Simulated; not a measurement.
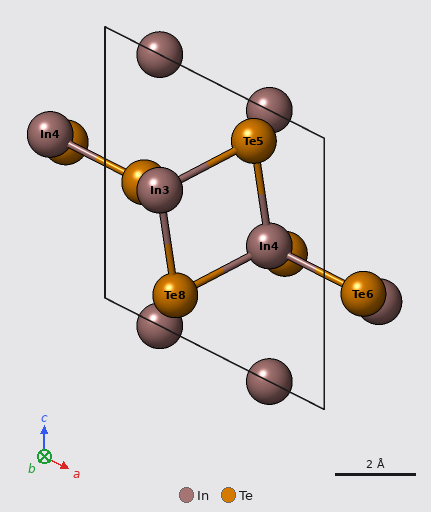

A crystal of InTe (set up in I4/mcm), before the relaxation. The picture is a ball-and-stick view of the cell of the calculation, seen along the b axis.

All numbers below come from an electronic-structure code, DFT PBE+D3(BJ), scalar-relativistic, plane waves, PAW.

The input:
```yaml
crystal:
  lattice:
    - [-4.30882493, 4.30882493, 3.60053975]
    - [4.30882493, -4.30882493, 3.60053975]
    - [4.30882493, 4.30882493, -3.60053975]
  atoms:
    - { symbol: In, position: [0.75, 0.75, 0.0] }
    - { symbol: In, position: [0.25, 0.25, 0.0] }
    - { symbol: In, position: [0.25, 0.75, 0.5] }
    - { symbol: In, position: [0.75, 0.25, 0.5] }
    - { symbol: Te, position: [0.67917624, 0.17917625, 0.85835249] }
    - { symbol: Te, position: [0.17917625, 0.32082375, 0.5] }
    - { symbol: Te, position: [0.82082376, 0.67917624, 0.5] }
    - { symbol: Te, position: [0.32082375, 0.82082376, 0.14164751] }
basis:
  ecutwfc: 420
kpoints:
  mp_grid: { grid: [6, 6, 6] }
hamiltonian:
  xc: pbe
  dispersion: d3bj
scf:
  occupations: { method: gaussian, width: 0.1 }
output:
  forces: true
  stress: true
  eigenvalues: true
relax:
  adjacent_minimum: "off"
  f_tol: 0.005
  max_steps: 80
  cell: { stress_tol: 0.05 }
```

Command:
```bash
dft run input.yaml --threads 2 --pin off --max-ram 5120MiB --backend cpu --events-out ev --progress --plain --runs-dir out
```

Q: Predict the outcome.

A: The largest moves relative to the cell, 0.004 Å, are those of Te5, Te6, Te7 and Te8. Te7 goes along [−1 1 0]. In stays in place. The volume changes by +1.7 %, with a = b = c 7.078 → 7.109 Å (+0.4 %), α 105.0° → 105.4°, β 105.0° → 105.4°, γ 118.8° → 118.0°. Some distances before and after: In3–Te5 2.830 → 2.853 Å. The space group stays I4/mcm (No. 140). Over 5 accepted moves (6 points after the start) the energy falls by 3.9 meV per atom. Largest force component: 0.085 eV/Å at the start, 0.0014 eV/Å at the end. Pressure: 1.19 GPa at the start and 0.00 GPa at the end. At 1 point the geometry stayed and the basis and grid were re-selected for the new cell (energy shift of 0.1 meV per atom at most each time).

The end point in the same view:

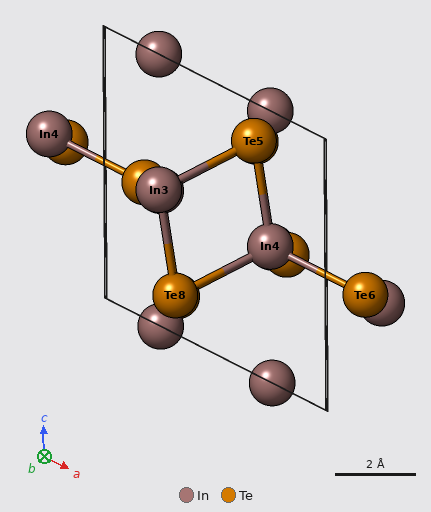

Run time: the PBE+D3(BJ) cell relaxation behind this (8 atoms in its input) took 1.9 min of wall time on 2 threads of Arm Neoverse V2, with a peak memory of 0.84 GiB. The host was shared with other jobs. The program was a development build.
